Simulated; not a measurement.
System: B9HN9O (slab).

Input

```
crystal:
  lattice:
    - [7.5193142762, 0.0, 0.0]
    - [-3.7596571381, 6.5119171822, 0.0]
    - [0.0, 0.0, 22.9899240696]
  atoms:
    - { symbol: B, position: [0.2222222222, 0.1111111111, 0.3479785308] }
    - { symbol: B, position: [0.2222222222, 0.4444444444, 0.3479785308] }
    - { symbol: B, position: [0.2222222222, 0.7777777778, 0.3479785308] }
    - { symbol: B, position: [0.5555555556, 0.1111111111, 0.3479785308] }
    - { symbol: B, position: [0.5555555556, 0.4444444444, 0.3479785308] }
    - { symbol: B, position: [0.5555555556, 0.7777777778, 0.3479785308] }
    - { symbol: B, position: [0.8888888889, 0.1111111111, 0.3479785308] }
    - { symbol: B, position: [0.8888888889, 0.4444444444, 0.3479785308] }
    - { symbol: B, position: [0.8888888889, 0.7777777778, 0.3479785308] }
    - { symbol: "N", position: [0.1111111111, 0.2222222222, 0.3479785308] }
    - { symbol: "N", position: [0.1111111111, 0.5555555556, 0.3479785308] }
    - { symbol: "N", position: [0.1111111111, 0.8888888889, 0.3479785308] }
    - { symbol: "N", position: [0.4444444444, 0.2222222222, 0.3479785308] }
    - { symbol: "N", position: [0.4444444444, 0.5555555556, 0.3479785308] }
    - { symbol: "N", position: [0.4444444444, 0.8888888889, 0.3479785308] }
    - { symbol: "N", position: [0.7777777778, 0.2222222222, 0.3479785308] }
    - { symbol: "N", position: [0.7777777778, 0.5555555556, 0.3479785308] }
    - { symbol: "N", position: [0.7777777778, 0.8888888889, 0.3479785308] }
    - { symbol: B, position: [0.1097041023, 0.2242084655, 0.4935533559] }
    - { symbol: B, position: [0.1093050255, 0.5563422819, 0.4944241612] }
    - { symbol: B, position: [0.1093115832, 0.8910286238, 0.4940755118] }
    - { symbol: B, position: [0.4430947511, 0.2241256054, 0.4936695347] }
    - { symbol: B, position: [0.4428876734, 0.5572081388, 0.4935185098] }
    - { symbol: B, position: [0.4439036423, 0.890948207, 0.4939219617] }
    - { symbol: B, position: [0.7765823924, 0.2240729213, 0.4935272567] }
    - { symbol: B, position: [0.7763187111, 0.5571728858, 0.4935803471] }
    - { symbol: B, position: [0.7764158756, 0.8908011851, 0.4935565052] }
    - { symbol: "N", position: [0.2208174273, 0.1128967631, 0.4937280174] }
    - { symbol: "N", position: [0.2208734793, 0.4461894809, 0.4931709009] }
    - { symbol: "N", position: [0.2208877685, 0.7796425979, 0.4957831753] }
    - { symbol: "N", position: [0.5541831187, 0.1128721077, 0.493694775] }
    - { symbol: "N", position: [0.5541540916, 0.4462012741, 0.4935963674] }
    - { symbol: "N", position: [0.5542278803, 0.7795492962, 0.4933815534] }
    - { symbol: "N", position: [0.8875212836, 0.1129056702, 0.4935957044] }
    - { symbol: "N", position: [0.8873773363, 0.44614194, 0.4934349763] }
    - { symbol: "N", position: [0.887474177, 0.7795376224, 0.493719567] }
    - { symbol: O, position: [0.1267668875, -0.4509286353, 0.6301870494] }
    - { symbol: O, position: [0.2505094502, -0.2265875759, 0.6318448754] }
    - { symbol: H, position: [0.0051279011, -0.4716990762, 0.6512685109] }
    - { symbol: H, position: [0.2445399801, -0.1968500925, 0.5905329512] }
basis:
  ecutwfc: 420
kpoints:
  mp_grid: { grid: [3, 3, 1] }
hamiltonian:
  xc: pbe
  dispersion: d3bj
scf:
  occupations: { method: gaussian, width: 0.05 }
output:
  forces: true
  eigenvalues: true
  write_density: true
  volumetric_format: npy
efield:
  axis: 3
  dipole_correction: true
  ramp_width: 0.04
```

Launched as:

```sh
dft run input.yaml --threads 4 --pin off --max-ram 10240MiB --backend cpu --events-out ev --progress --plain --runs-dir out
```

Theory: DFT PBE+D3(BJ), scalar-relativistic, plane waves, PAW.

What will maps of the valence pseudo-density show?

Answer. O–H (0.98 Å): the density is about 3.8 e/Å³ at the midpoint.
B–N (1.45 Å): ρ at the midpoint is about 1.8 e/Å³.

Does the calculation make it a metal, or give it a gap?

Answer. It is gapped, with a Kohn–Sham gap of 4.5 eV at the computed k-points, an upper bound to the gap of this method.

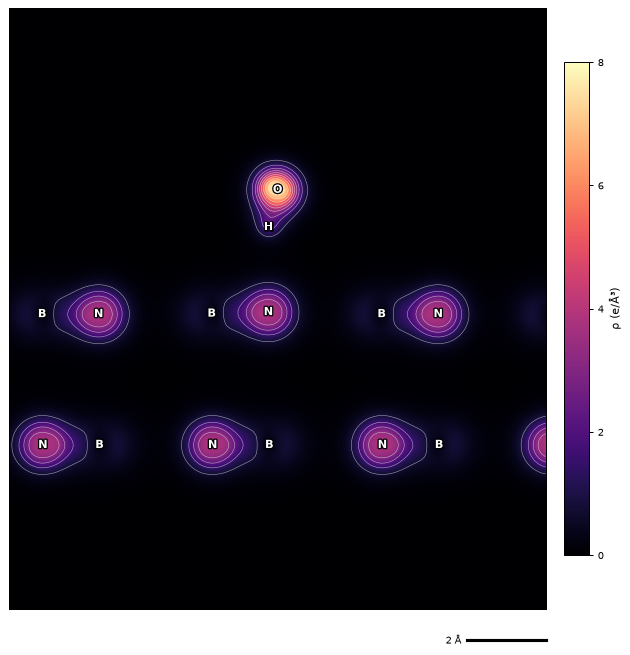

Computed valence pseudo-density on the (110) plane of the calculation cell, a cut from vacuum to vacuum. 

The density is the valence pseudo-density of a PAW calculation; it isn't the true density close to the nuclei.

The PBE+D3(BJ) single point behind this (40 atoms in its input) took 31 s on 4 threads of Arm Neoverse V2, with a peak memory of 2.8 GiB. The host was shared, and the program was a development build.
